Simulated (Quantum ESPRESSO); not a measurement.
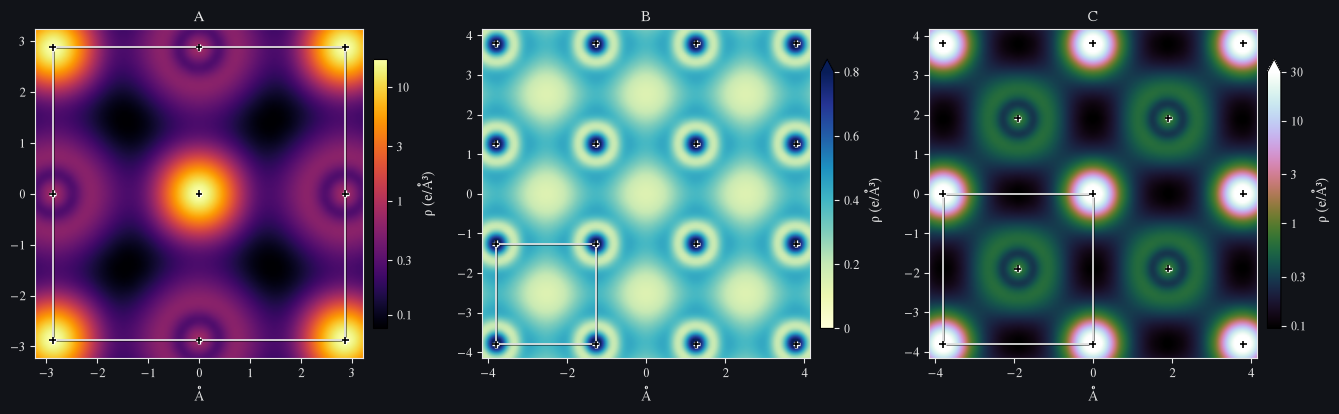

The valence charge density (pseudo) of 3 systems, each on a plane through atoms (crosses mark nuclei in the plane).

All numbers below come from Kohn-Sham DFT of a periodic cell, PBE, SSSP 1.3 efficiency PBE in Quantum ESPRESSO 7.5.

System 1: GaAs, the (001) plane of the conventional cell. Space group P4/mmm; a generated structure, not necessarily the stable one.

```
Ga As
1.0
     3.81014    0.00000    0.00000
     0.00000    3.81014    0.00000
     0.00000    0.00000    2.73891
Ga As
1 1
Direct
  0.50000 0.50000 0.50000
  0.00000 0.00000 0.50000
```

System 2: Si, the (100) plane of the conventional cell. Space group Pm-3m; a generated structure, not necessarily the stable one.

System 3: InAs, the (010) plane of the conventional cell. Space group Fm-3m; a structure from a database of computed crystals, not necessarily the ambient phase.

> Which map belongs to which system?

Panel A is system 3, InAs: the plane holds In and As. In–As (2.88 Å): ρ is about 0.26 e/Å³ halfway. Panel B is system 2, Si: the plane holds Si. Si–Si (2.53 Å): the density is about 0.39 e/Å³ at the midpoint. Panel C is system 1, GaAs: the plane holds Ga and As. Ga–As (2.69 Å): the density is about 0.31 e/Å³ at the midpoint.

Timing: 3 timed runs behind this (PBE single point) took 5.9 to 76 s of wall time each, on one thread of AMD EPYC 7R13 (Zen 3) or Arm Neoverse V1. The hosts were shared with other jobs.
